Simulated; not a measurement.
# Calculations on TiTe2

Part 1: Relaxation

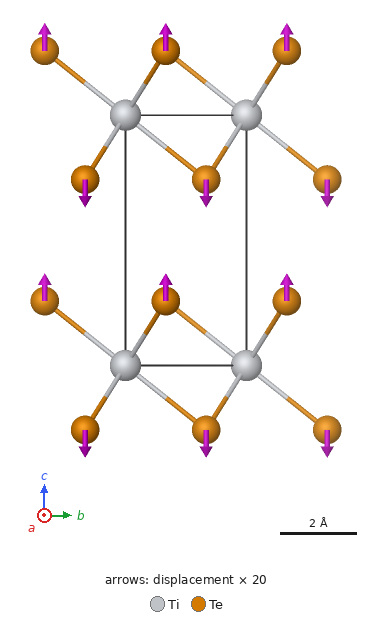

This is a relaxation of solid TiTe$_{2}$ (set up in P-3m1). The starting structure is drawn; purple arrows show the displacements (the part carried along by the change of the cell is left out), 20 times their true length.

The picture is a ball-and-stick view of the cell of the calculation, seen along the a axis.

Case: volume × 0.94, shape and atoms relaxed.

Computed with DFT PBE, scalar-relativistic, plane waves, PAW.

Input
```yaml
crystal:
  lattice:
    - [3.7189214162, 0.0, 0.0]
    - [-1.8594607081, 3.2206804211, 0.0]
    - [0.0, 0.0, 6.6601370258]
  atoms:
    - { symbol: Ti, position: [0.0, 0.0, 0.0] }
    - { symbol: Te, position: [0.6666666667, 0.3333333333, 0.2571007407] }
    - { symbol: Te, position: [0.3333333333, 0.6666666667, 0.7428992593] }
basis:
  ecutwfc: 420
kpoints:
  mp_grid: { grid: [12, 12, 8] }
hamiltonian:
  xc: pbe
scf:
  occupations: { method: gaussian, width: 0.1 }
output:
  forces: true
  stress: true
  eigenvalues: true
relax:
  adjacent_minimum: "off"
  f_tol: 0.01
  max_steps: 30
  cell: { stress_tol: 0.1, fix: [volume] }
```

Command:
```bash
dft run input.yaml --threads 1 --pin off --max-ram 2560MiB --backend cpu --events-out ev --progress --plain --runs-dir out
```

Which element moves most?

Tellurium: up to 0.037 Å, against 0.000 Å for titanium.

What happened in the run?

The energy falls by 3.4 meV per atom in 2 accepted moves (4 points after the start). The largest force component goes from 0.28 to 0.0014 eV/Å. Pressure: 2.55 GPa at the start and 1.25 GPa at the end. The line search rejected the trial step at point 1 of the run, counted from 0. At 1 point the geometry stayed and the basis and grid were re-selected for the new cell (energy shift of less than 0.05 meV per atom at most each time). The largest moves relative to the cell, 0.037 Å, are those of Te2 and Te3. Te2 goes along +c. Ti stays in place. The drawn cell changes at constant volume: a = b 3.719 → 3.741 Å (+0.6 %), c 6.660 → 6.580 Å (−1.2 %). Near-neighbour distances that change, for instance: Ti1–Te2 2.746 → 2.767 Å. The space group stays P-3m1 (No. 164). The run took 81 s on 1 thread of Arm Neoverse V1, with other jobs on the host, peak memory 0.52 GiB.

Limits of the set-up: without a dispersion correction the spacing of layers or molecules that only dispersion holds together is unreliable.

Part 2: Relaxation

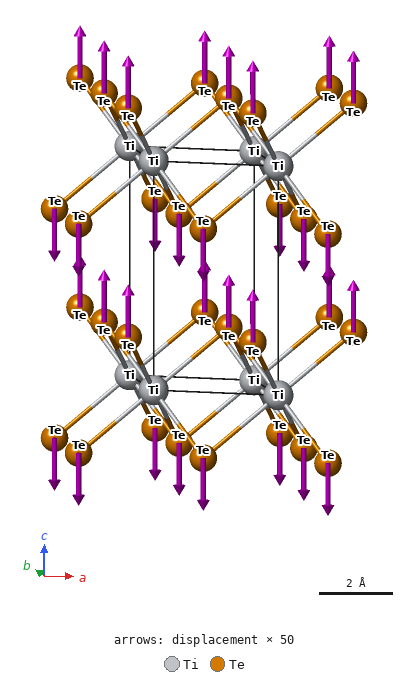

This is a relaxation of crystalline TiTe$_{2}$ (set up in P-3m1). The starting structure is drawn; purple arrows show the displacements (the part carried along by the change of the cell is left out), 50 times their true length.

The picture is a ball-and-stick view of the cell of the calculation, seen slightly off an axis.

Case: volume × 0.97, shape and atoms relaxed.

All numbers below come from an electronic-structure code, DFT PBEsol, scalar-relativistic, plane waves, PAW.

The input:
```yaml
crystal:
  lattice:
    - [3.6587862006, 0.0, 0.0]
    - [-1.8293931003, 3.1686017967, 0.0]
    - [0.0, 0.0, 6.3794014893]
  atoms:
    - { symbol: Ti, position: [0.0, 0.0, 0.0] }
    - { symbol: Te, position: [0.6666666667, 0.3333333333, 0.2673356116] }
    - { symbol: Te, position: [0.3333333333, 0.6666666667, 0.7326643884] }
basis:
  ecutwfc: 420
kpoints:
  mp_grid: { grid: [12, 12, 8] }
hamiltonian:
  xc: pbesol
scf:
  occupations: { method: gaussian, width: 0.1 }
output:
  forces: true
  stress: true
  eigenvalues: true
relax:
  adjacent_minimum: "off"
  f_tol: 0.01
  max_steps: 30
  cell: { stress_tol: 0.1, fix: [volume] }
```

Launched with:
```bash
dft run input.yaml --threads 1 --pin off --max-ram 2560MiB --backend cpu --events-out ev --progress --plain --runs-dir out
```

Question: Which element moves most?

Answer: Tellurium: up to 0.029 Å, against 0.000 Å for titanium.

Question: What happened in the run?

Answer: After 1 accepted move (3 points after the start) the energy has fallen by 2.5 meV per atom. The largest force component goes from 0.27 to 0.0072 eV/Å. The pressure goes from 2.30 to 1.21 GPa. The line search rejected the trial step at point 1 of the run, counted from 0. At 1 point the geometry stayed and the basis and grid were re-selected for the new cell (energy shift of less than 0.05 meV per atom at most each time). The largest moves relative to the cell, 0.029 Å, are those of Te2 and Te3. Te2 goes along +c. Ti stays in place. The drawn cell changes at constant volume: a = b 3.659 → 3.669 Å (+0.3 %), c 6.379 → 6.343 Å (−0.6 %). Near-neighbour distances that change, for instance: Ti1–Te2 2.715 → 2.732 Å. The space group stays P-3m1 (No. 164). Cost: 65 s on 1 thread of Arm Neoverse V1, on a shared host, peak memory 0.5 GiB.

Limits of the set-up: without a dispersion correction the spacing of layers or molecules that only dispersion holds together is unreliable.

Part 3: A change

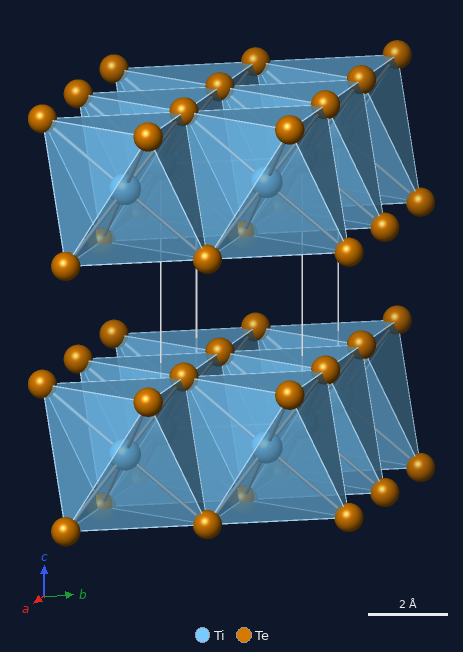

This is crystalline TiTe2 (set up in P-3m1). The picture is a polyhedral view of the cell of the calculation, repeated 2 × 1 × 1 with one cell outlined, seen slightly off an axis.

These are results of DFT PBE, scalar-relativistic, plane waves, PAW, not measurements. (plane-wave cutoff 420 eV; k-point mesh 12 × 12 × 8; occupations gaussian; smearing width 0.1 eV; no spin polarisation)

Change: The volume is changed by +3.0 %. The cell's shape and the atoms are relaxed at that volume.

What does the calculation give for the changed structure?

Answer. The energy changes by less than 1 meV per atom. The pressure goes from 0.0 to −0.2 GPa. Cell: a = b unchanged at 3.769 Å, c 6.898 → 7.105 Å (+3.0 %). Volume +3.0 %. The largest moves relative to the cell, 0.048 Å, are those of Te atoms. Ti stays in place. The space group stays P-3m1 (No. 164).

The changed structure in the same view:

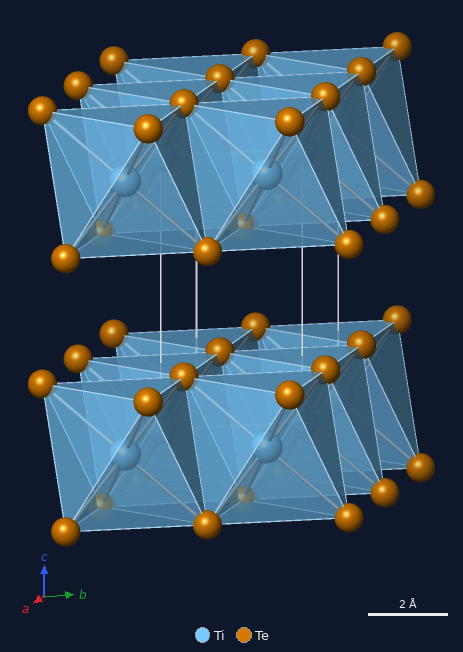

Limits of the set-up: without a dispersion correction the spacing of layers or molecules that only dispersion holds together is unreliable.
